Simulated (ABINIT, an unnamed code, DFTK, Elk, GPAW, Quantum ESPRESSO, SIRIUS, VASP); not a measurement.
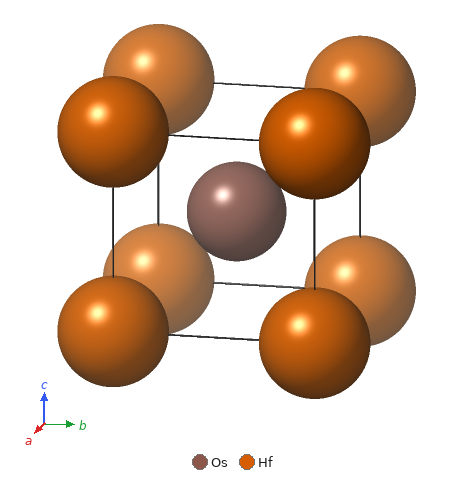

HfOs, caesium chloride (CsCl, B2) type, space group Pm-3m (No. 221), a = 3.239 Å, b = 3.239 Å, c = 3.239 Å, α = 90.00°, β = 90.00°, γ = 90.00° (16.99 Å³/atom). Drawn in the spheres-only manner and seen slightly off an axis. The edges of the conventional unit cell are marked. The cell is a structure as deposited in the Crystallography Open Database.

The cell was scaled uniformly, at fixed shape and fractional positions, in eight programs or potential sets. Alike in all runs: functional PBE; k mesh 8 × 8 × 8 on the run's cell of 2 atoms; occupations fermi-dirac, width 0.05 eV; no spin polarisation; no spin-orbit coupling.

Energies from ABINIT (JTH PAW PBE v2.0):

| volume (Å³/atom) | E − E(lowest point) (meV/atom) |
| --- | --- |
| 15.971 | 77.28 |
| 16.311 | 40.39 |
| 16.651 | 15.91 |
| 16.990 | 2.83 |
| 17.330 | 0.00 |
| 17.670 | 6.39 |
| 18.010 | 21.07 |

Q: What equilibrium volume and bulk modulus do these points give?

A: V0 = 17.26 Å³/atom (a0 = 3.256 Å), B0 = 226 GPa and B0′ = 4.2. V0 lies 1.6 % above the volume of the cell as given.

The same fit in all programs:

| program | V0 (Å³/atom) | a0 (Å) | B0 (GPa) | B0′ |
| --- | --- | --- | --- | --- |
| ABINIT (JTH PAW PBE v2.0) | 17.26 | 3.256 | 226 | 4.2 |
| DFTK (PseudoDojo 0.4.1 standard) | 17.31 | 3.259 | 224 | 4.1 |
| SIRIUS (PseudoDojo 0.4.1 standard) | 17.31 | 3.259 | 223 | 4.1 |
| unnamed-code LAPW (all-electron) | ? | ? | ? | ? |
| GPAW (PAW data 1.2.1) | 17.31 | 3.259 | 224 | 4.1 |
| Quantum ESPRESSO (SSSP 1.3 efficiency) | 17.32 | 3.260 | 223 | 4.1 |
| Elk (all-electron) | 17.33 | 3.260 | 222 | 4.1 |
| VASP (PBE potentials, release 64 Os, Hf_pv) | 17.24 | 3.255 | 227 | 4.1 |

Q: Estimate the row of unnamed-code LAPW (all-electron).

A: V0 = 17.33 Å³/atom, a0 = 3.260 Å, B0 = 222 GPa and B0′ = 4.0. The other rows span 17.24 to 17.33 Å³/atom and 222 to 227 GPa.

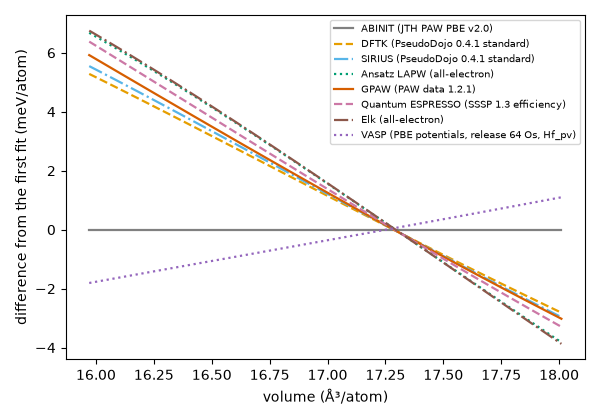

Each fitted curve, counted from its own minimum, less that of ABINIT (JTH PAW PBE v2.0). With one functional throughout, the spread comes from potentials, basis sets and numerical settings; B0′ is uncertain by a few tenths over so narrow a range.

Cost of the runs:

- ABINIT: started by `abinit run.abi > log 2>&1`.
- DFTK: started by `julia --threads=1 run.jl`.
- unnamed code: 100 s of wall time on 1 thread of an Intel Xeon Platinum 8488C (Sapphire Rapids).
- GPAW: started by `OMP_NUM_THREADS=1 python run.py`.
- Quantum ESPRESSO: started by `OMP_NUM_THREADS=1 pw.x -in pw.in > pw.out`.
- Elk: started by `OMP_NUM_THREADS=4 elk`.
- VASP: started by `mpirun -np 1 vasp_std > vasp.out`.

Each run was timed once on a host shared with other jobs, which can slow it. The unnamed code's time covers its whole scan over volumes. A time includes anything else that the run computed. The unnamed code was a development build. The version of Quantum ESPRESSO was 7.5.
